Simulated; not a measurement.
**BN: density, localisation and related maps**

```xyz
8
Lattice="3.6096 0.0135 0.0000 0.0135 3.6096 0.0000 0.0000 0.0000 3.6096" Properties=species:S:1:pos:R:3 pbc="T T T"
B     0.0000    0.0000    0.0000
B     1.8116    1.8116    0.0000
B     1.8048    0.0068    1.8048
B     0.0068    1.8048    1.8048
N     2.7106    0.9126    0.9024
N     0.9126    2.7106    0.9024
N     0.9058    0.9058    2.7072
N     2.7174    2.7174    2.7072
```

Space group Imm2; a structure from a database of computed crystals, not necessarily the ambient phase; changed on purpose from its base cell (strain +0.0075 x Voigt [0, 0, 0, 0, 0, 1], atoms carried along).

Computed with DFT r2SCAN, scalar-relativistic, plane waves, PAW.

Core electrons are frozen (PAW), and the valence fields are smoothed inside the atomic spheres.

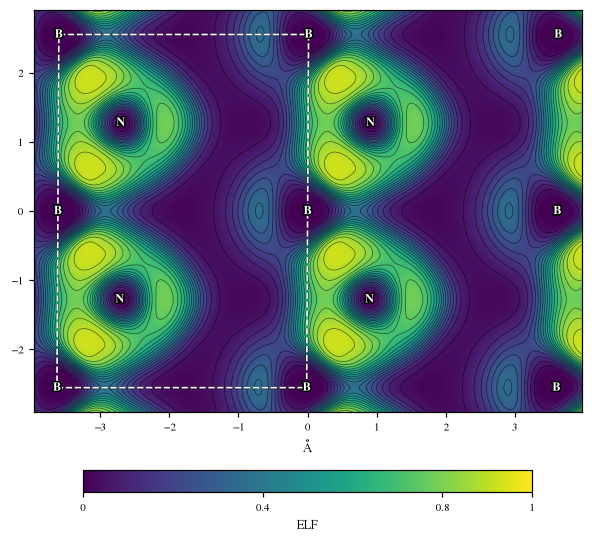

Figure 1. Electron localisation function on the (101) plane of the standardised cell.

> What do the fields say about this system?

- The section cuts through B and N sites.
- B–N (1.57 Å): the ELF peaks at about 0.95 between the atoms, as expected for a polar covalent bond.

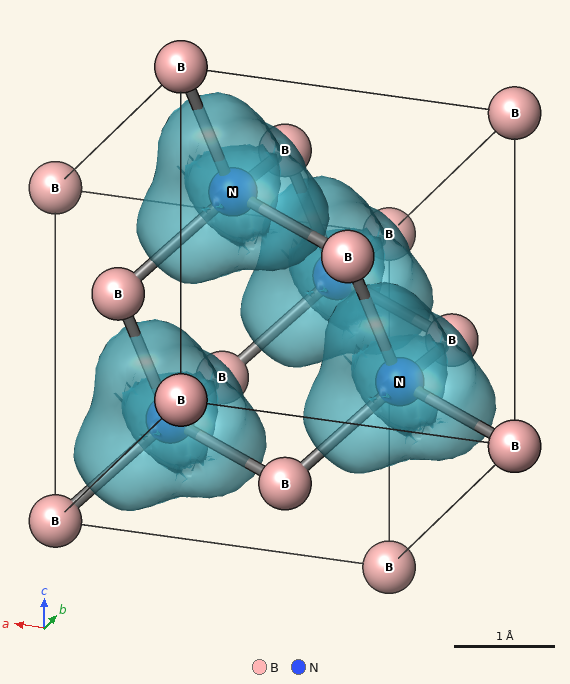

Figure 2. Isosurface of the electron localisation function at 0.7 (cyan), seen at an oblique angle. Core shells and regions of very low density are left out. Sticks mark near contacts.

> What do the ELF domains correspond to?

At this value the surface marks out four regions on N in which the atom's valence shell and bonds are merged, counted in one cell of 8 atoms. Regions shared between cells count once. Profiles from the grid: B–N (1.56 Å): the ELF peaks at about 0.95 between the atoms (a polar covalent bond).

> Does the calculation give a band gap?

It is gapped, with a Kohn–Sham gap of 5.0 eV at the computed k-points, an upper bound to the gap of this method.

Timing: the r2SCAN single point behind this (2 atoms in its input) took 4.3 s of wall time on one thread of Intel Xeon 6975P-C (Granite Rapids), with a peak memory of 0.4 GiB. Launch command: `dft run input.yaml --threads 1 --pin off --max-ram 2560MiB --backend cpu --events-out ev --progress --plain --runs-dir out`. The host was shared, so the time is rough. The program was a development build.
